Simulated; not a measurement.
## BN: geometry relaxation

The run: geometry relaxation of BN (2 atoms in the cell). Method and program: DFT, LDA, plane waves, PAW.

The structure derives from a Materials Project entry.

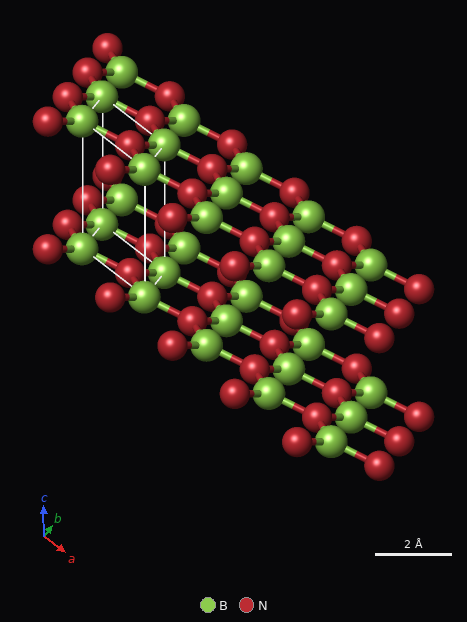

The structure as given in the input (ball-and-stick view of the cell of the calculation, repeated 4 × 2 × 1, seen slightly off an axis; bonded neighbours outside the cell are drawn too).

What the run reported:

```tsv
quantity	value
outcome	refused by the program
space group (tolerance 0.01 Å)	R3m (160)
hardware	1 thread of Intel Xeon @ 2.50GHz (Skylake/Cascade Lake), 32 GiB of memory available, shared host
```

This input holds a deliberate fault: a mesh with a zero or a mesh and a spacing (`kpoints.mp_grid.kspacing`). The program refused the input: “invalid value for `kpoints.mp_grid.kspacing`: mutually exclusive with `grid` — set one or the other”

Input file:
```yaml
crystal:
  lattice:
    - [2.4772132682, 0.0024290359, -0.2377062437]
    - [-1.229304259, 2.1506736695, 0.2377173549]
    - [-0.9330279391, -0.8974335381, 3.2824564005]
  atoms:
    - { symbol: B, position: [0.9911240035, 0.991466707, -0.0060232895] }
    - { symbol: "N", position: [0.6570249965, 0.324417293, 0.9928282895] }
basis:
  ecutwfc: 420
kpoints:
  mp_grid: { grid: [12, 12, 12], kspacing: 0.3 }
hamiltonian:
  xc: lda
scf:
  occupations: { method: fixed }
  max_iter: 60
output:
  forces: true
  eigenvalues: true
  stress: true
relax:
  adjacent_minimum: "off"
  f_tol: 0.001
  max_steps: 60
  cell: { stress_tol: 0.02, p_target: 25.0 }
```

Run as:
```bash
dft run input.yaml --threads 1 --pin off --max-ram 3072MiB --backend cpu --events-out ev --progress --plain --runs-dir out
```

What the program printed:
```
Error: invalid value for `kpoints.mp_grid.kspacing`: mutually exclusive with `grid` — set one or the other
```

The run behind this (2 atoms in its input) lasted 0.13 s of wall time on one thread of Intel Xeon Platinum 8259CL (Skylake/Cascade Lake). The machine was shared, so the time is rough. The program was a development build.
